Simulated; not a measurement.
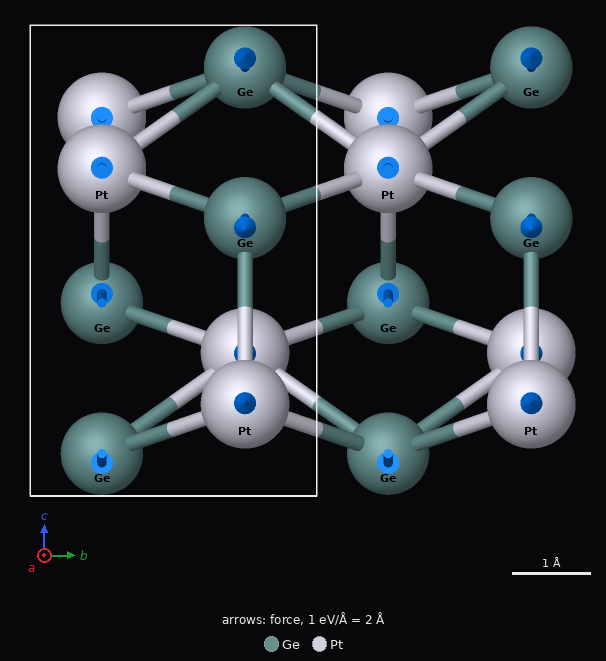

Starting geometry of solid GePt (set up in Pnma) with the computed forces as blue arrows. A ball-and-stick model of the cell of the calculation, repeated 1 × 2 × 1 with one cell outlined, seen along the a axis.

Theory: DFT PBE, scalar-relativistic, plane waves, PAW.

The input:
```yaml
crystal:
  lattice:
    - [5.732, 0.0, 0.0]
    - [0.0, 3.701, 0.0]
    - [0.0, 0.0, 6.088]
  atoms:
    - { symbol: Ge, position: [0.805, 0.75, 0.59] }
    - { symbol: Ge, position: [0.195, 0.25, 0.41] }
    - { symbol: Ge, position: [0.695, 0.25, 0.09] }
    - { symbol: Ge, position: [0.305, 0.75, 0.91] }
    - { symbol: Pt, position: [0.99, 0.75, 0.195] }
    - { symbol: Pt, position: [0.01, 0.25, 0.805] }
    - { symbol: Pt, position: [0.51, 0.25, 0.695] }
    - { symbol: Pt, position: [0.49, 0.75, 0.305] }
basis:
  ecutwfc: 420
kpoints:
  mp_grid: { grid: [6, 10, 6] }
hamiltonian:
  xc: pbe
scf:
  occupations: { method: gaussian, width: 0.1 }
output:
  forces: true
  stress: true
  eigenvalues: true
  write_density: true
  write_potential: true
  elf: true
  volumetric_format: npy
relax:
  adjacent_minimum: "off"
  f_tol: 0.005
  max_steps: 80
  cell: { stress_tol: 0.05 }
```

Run as
```bash
dft run input.yaml --threads 2 --pin off --max-ram 5120MiB --backend cpu --events-out ev --progress --plain --runs-dir out
```

Is this structure relaxed? If not, where do the atoms go?

It isn't relaxed: the largest force vector, on Ge atoms, is 0.44 eV/Å. The atoms end up moving mostly along the starting forces (cosine between the two patterns 0.86). Over 6 accepted moves (7 points after the start) the energy falls by 25.4 meV per atom. The largest force component goes from 0.44 to 0.0018 eV/Å. Pressure: 8.00 GPa at the start and −0.01 GPa at the end. At 1 point the geometry stayed and the basis and grid were re-selected for the new cell (energy shift of 0.3 meV per atom at most each time). The largest moves relative to the cell, 0.070 Å, are those of Pt5, Pt6, Pt7 and Pt8. Pt6 goes roughly along −a. Largest moves by element: Pt 0.070 Å, Ge 0.050 Å. Cell: a 5.732 → 5.827 Å (+1.7 %), b 3.701 → 3.745 Å (+1.2 %), c 6.088 → 6.191 Å (+1.7 %). Volume +4.6 %. Among the contacts that change: Ge1–Pt7 2.587 → 2.702 Å, Ge1–Pt5 2.628 → 2.678 Å, Ge1–Pt8 2.504 → 2.512 Å. Bond angles that change, for instance: Pt5–Ge3–Pt5 91.3° → 87.7°, Ge4–Pt6–Ge4 91.3° → 87.7°, Ge1–Pt6–Ge4 161.1° → 157.5°. The space group stays Pnma (No. 62).
